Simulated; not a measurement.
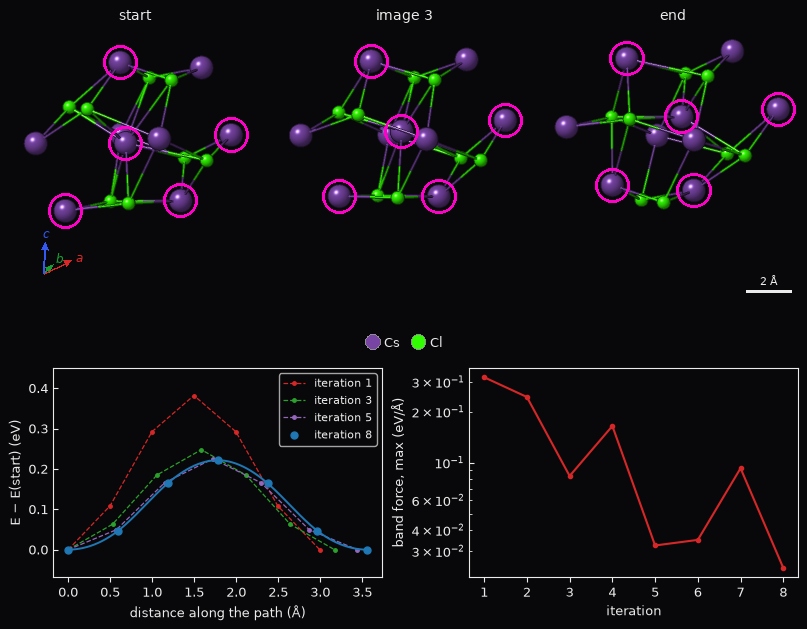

A nudged-elastic-band calculation for a defect cell of composition Cs$_{9}$Cl$_{8}$ (17 atoms in the cell). Images are numbered from 0 (start) to 6 (end). The plot follows the band through its iterations. A ball-and-stick model of the atoms within 4.9 Å of the middle of the path, seen slightly off an axis. The atoms that move most are ringed. Bonds to atoms that aren't drawn are left out.

Level of theory: DFT PBE, scalar-relativistic, plane waves, PAW.

Input file:
```yaml
crystal:
  lattice:
    - [-8.4058578263, 0.0, 0.0]
    - [-4.2029289131, 8.4058578263, 0.0]
    - [-4.2029289131, 0.0, -8.4058578263]
  atoms:
    - { symbol: Cs, position: [0.0220795812, 0.0002123881, 0.0912667399], spin: -0.02 }
    - { symbol: Cs, position: [0.7395247345, 0.4996639355, 2.4059e-06] }
    - { symbol: Cs, position: [0.014756958, 0.4807743047, 0.500153872] }
    - { symbol: Cs, position: [0.6109712948, 0.0001156663, -0.0895322347], spin: -0.02 }
    - { symbol: Cs, position: [0.6682266505, -0.0009345284, 0.5001221409], spin: -0.06 }
    - { symbol: Cs, position: [0.2392914773, 0.5003373097, -0.0001150788] }
    - { symbol: Cs, position: [0.49571847, 0.5183539263, 0.4999975941] }
    - { symbol: Cs, position: [0.3148774105, -0.0001156663, 0.3015737807], spin: -0.07 }
    - { symbol: Cl, position: [0.5238769842, 0.2447329939, 0.2214366113] }
    - { symbol: Cl, position: [0.25428153, 0.6971835503, 0.2622099661], spin: -0.01 }
    - { symbol: Cl, position: [0.4887843859, 0.7553696196, 0.7801319061] }
    - { symbol: Cl, position: [-0.0480357664, 0.3031096612, 0.2618730524], spin: -0.01 }
    - { symbol: Cl, position: [0.2447671584, 0.244402966, 0.7794588843] }
    - { symbol: Cl, position: [0.7687007981, 0.7552143865, 0.2206323222] }
    - { symbol: Cl, position: [0.0151455446, 0.697569961, 0.7379065183], spin: -0.01 }
    - { symbol: Cl, position: [0.7131660568, 0.3022717579, 0.7379259602], spin: -0.01 }
    - { symbol: Cs, position: [0.1141493492, -0.0003098167, 0.7013118688], spin: -0.07 }
basis:
  ecutwfc: 420
  xc_grid: 2
kpoints:
  mp_grid: { grid: [2, 2, 2], shift: [0.0, 0.0, 0.0] }
hamiltonian:
  xc: pbe
scf:
  occupations: { method: gaussian, width: 0.02 }
output:
  forces: true
magnetization:
  spin_polarized: true
neb:
  images: 5
  f_tol: 0.05
  max_iterations: 70
  order_check: false
  final_atoms:
    - { symbol: Cs, position: [-0.1335488087, -0.0001156663, 0.1984262193] }
    - { symbol: Cs, position: [0.76491083, 0.4807743047, -0.000153872] }
    - { symbol: Cs, position: [-0.0104728596, 0.4996639355, 0.4999975941] }
    - { symbol: Cs, position: [0.4183487913, -0.0009345284, -0.0001221409] }
    - { symbol: Cs, position: [0.7714390601, 0.0001156663, 0.5895322347] }
    - { symbol: Cs, position: [0.2457160641, 0.5183539263, 2.4059e-06] }
    - { symbol: Cs, position: [0.4891763985, 0.5003373097, 0.5001150788] }
    - { symbol: Cs, position: [0.3633463211, 0.0002123881, 0.4087332601] }
    - { symbol: Cl, position: [0.463837286, 0.3031096612, 0.2381269476] }
    - { symbol: Cl, position: [0.2393331203, 0.7552143865, 0.2793676778] }
    - { symbol: Cl, position: [0.518916292, 0.7553696196, 0.7198680939] }
    - { symbol: Cl, position: [-0.0046864045, 0.2447329939, 0.2785633887] }
    - { symbol: Cl, position: [0.2742260427, 0.244402966, 0.7205411157] }
    - { symbol: Cl, position: [0.7664914961, 0.6971835503, 0.2377900339] }
    - { symbol: Cl, position: [0.0030520629, 0.697569961, 0.7620934817] }
    - { symbol: Cl, position: [0.701092017, 0.3022717579, 0.7620740398] }
    - { symbol: Cs, position: [0.065461218, -0.0003098167, 0.7986881312] }
```

Run as
```bash
dft run input.yaml --threads 4 --pin off --max-ram 8192MiB --backend cpu --events-out ev --progress --plain --runs-dir out
```

How did the profile develop, and is the result final?

Answer. The run is converged, with reservations. The band converged in 8 iterations. The largest component of the band force went from 0.32 to 0.024 eV/Å. The climbing image converged on the top of the path. Its curvatures weren't checked. The first iteration put the highest image at 0.382 eV. The two ends have the same energy, and the highest point, image 3, lies 0.222 eV above the start.

Limits of the set-up: the k-point mesh may be coarse for a cell with partly filled bands; the periodic images lie only 8.4 Å apart, so the values are limited by the cell's size.

Cost: 7.6 min on 4 threads of Intel(R) Xeon(R) Platinum 8488C (Sapphire Rapids), with other jobs on the host, peak memory 3.9 GiB.
